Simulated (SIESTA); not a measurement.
# A series of single points on W

System: W (1 atom in the cell).
Method: Kohn-Sham DFT of a periodic cell, PBE, PseudoDojo 0.4 standard NC, numerical atomic orbitals, no spin polarisation (SIESTA 5.4.2).

The 7 runs differ only in the geometry, by an even scaling of the cell at fixed fractional positions. The structure derives from an entry of the Crystallography Open Database.

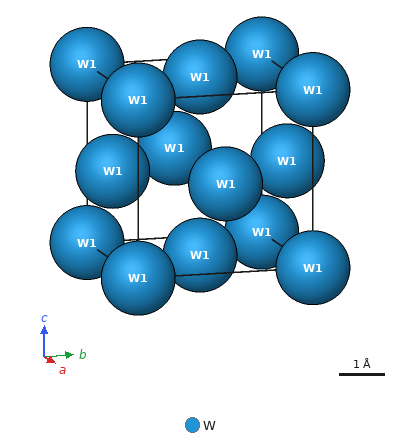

Figure 1. The structure of run 4 (spheres-only view of the cell 4 times as large as that of the calculation, set on its symmetry axes, seen slightly off an axis; atoms are numbered from 1 in the order of the input).

### Input file of run 4
```
SystemName                      W
SystemLabel                     W
NumberOfSpecies                 1
NumberOfAtoms                   1
%block ChemicalSpeciesLabel
  1  74 W
%endblock ChemicalSpeciesLabel
%include structure.fdf

%block kgrid.MonkhorstPack
   11   0   0  0.0
    0  11   0  0.0
    0   0  11  0.0
%endblock kgrid.MonkhorstPack
XC.Functional                   GGA
XC.Authors                      PBE
PAO.BasisSize                   DZP
PAO.EnergyShift                 0.002 Ry
Mesh.Cutoff                     800 Ry
OccupationFunction              FD
ElectronicTemperature           0.05 eV
MaxSCFIterations                120
SCF.MustConverge                false
SCF.Mixer.Method                Pulay
SCF.Mixer.Weight                0.25
SCF.Mixer.History               8
SCF.DM.Tolerance                5.0e-05
SCF.H.Tolerance                 1.0e-03 eV
WriteForces                     true
Charge.Mulliken                 end
Charge.Hirshfeld                end
Charge.Voronoi                  end
SaveRho                         true
SaveElectrostaticPotential      true
```

### File structure.fdf of run 4
```
LatticeConstant                 1.0 Ang
%block LatticeVectors
     0.0000000000     2.0300000000     2.0300000000
     2.0300000000     0.0000000000     2.0300000000
     2.0300000000     2.0300000000     0.0000000000
%endblock LatticeVectors
AtomicCoordinatesFormat         Fractional
%block AtomicCoordinatesAndAtomicSpecies
     0.0000000000     0.0000000000     0.0000000000  1  W
%endblock AtomicCoordinatesAndAtomicSpecies
```

Command:
```bash
siesta < W.fdf > W.out 2>&1
```

Run 5 has the same physical settings and fractional positions; its lattice vectors (Å) are:
```
   0.000000    2.043444    2.043444
   2.043444    0.000000    2.043444
   2.043444    2.043444    0.000000
```

### Results, with one run withheld

| run | volume per atom (Å³) | free energy per atom, from the lowest run given (meV) | pressure (GPa) |
| --- | --- | --- | --- |
| 1 | 15.727 | 49.64 | 19.08 |
| 2 | 16.062 | 18.33 | 11.12 |
| 3 | 16.396 | 2.38 | 4.29 |
| 4 | 16.731 | 0.00 | −1.94 |
| 5 | 17.065 | ? | ? |
| 6 | 17.400 | 32.02 | −12.63 |
| 7 | 17.735 | 63.03 | −17.00 |

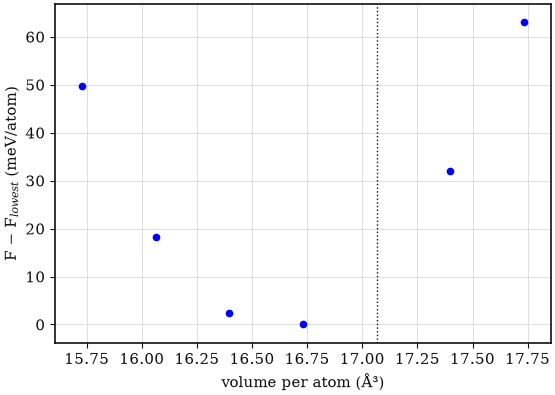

Figure 2. Free energy per atom of the runs given; the dotted line marks run 5.

Estimate the energy of run 5 from the others.

A cubic polynomial in V^(−2/3) (the Birch–Murnaghan form), fitted to the 6 runs given, misses them by at most 0.22 meV per atom. With x = V^(−2/3) − 0.15336 Å⁻², it reads F = −0.46317 − 642.76 x + 1.5094e+06 x² + 2.7913e+06 x³ (meV per atom). At run 5 it gives 10.47 meV per atom, and the run itself gives 10.48. The slope of the fit gives a pressure −dF/dV of −7.66 GPa there, and the run prints −7.81 GPa. The two needn't agree exactly: the fit is approximate, and the printed stress carries an error of its own. The fit has its minimum at 16.616 Å³ per atom, where V d²F/dV² gives 305 GPa: the bulk modulus at this level, since symmetry fixes the shape and the positions.

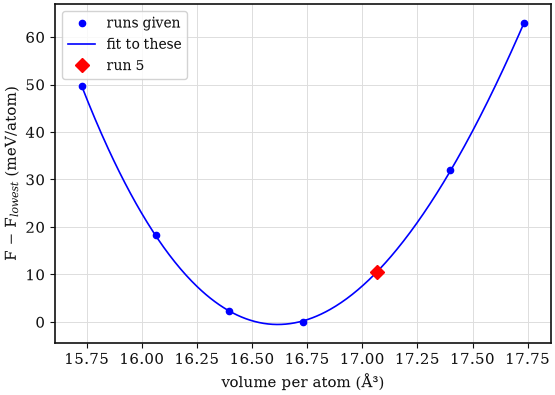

Figure 3. The fit and the withheld run.

### Some lines of the output (run 5)
```
[...]
outcell: Cell volume (Ang**3)        :     17.0655
stepf: Fermi-Dirac step function
siesta: Etot    =     -2062.896788
siesta: FreeEng =     -2062.906109
        iscf     Eharris(eV)        E_KS(eV)     FreeEng(eV)     dDmax    Ef(eV) dHmax(eV)
siesta: E_KS(eV) =            -2063.2378
siesta: E_KS - E_eggbox =     -2063.2378
siesta: Etot    =     -2063.237783
siesta: FreeEng =     -2063.246921
siesta:         Fermi =      -5.185915
siesta: Cell volume =         17.065471 Ang**3
    Orbital volume contribution        =           1.291679 eV
```

Notes: Spin–orbit coupling is left out, which matters for W. With a small basis of atomic orbitals these values can differ much from converged plane-wave results.

Run times: 7 timed runs behind this (PBE single point) took 24 to 36 s of wall time each (median 28 s), on one thread of Arm Neoverse V2. Launch command of the longest: `siesta W.fdf > W.out 2>&1`. The hosts were shared with other jobs.
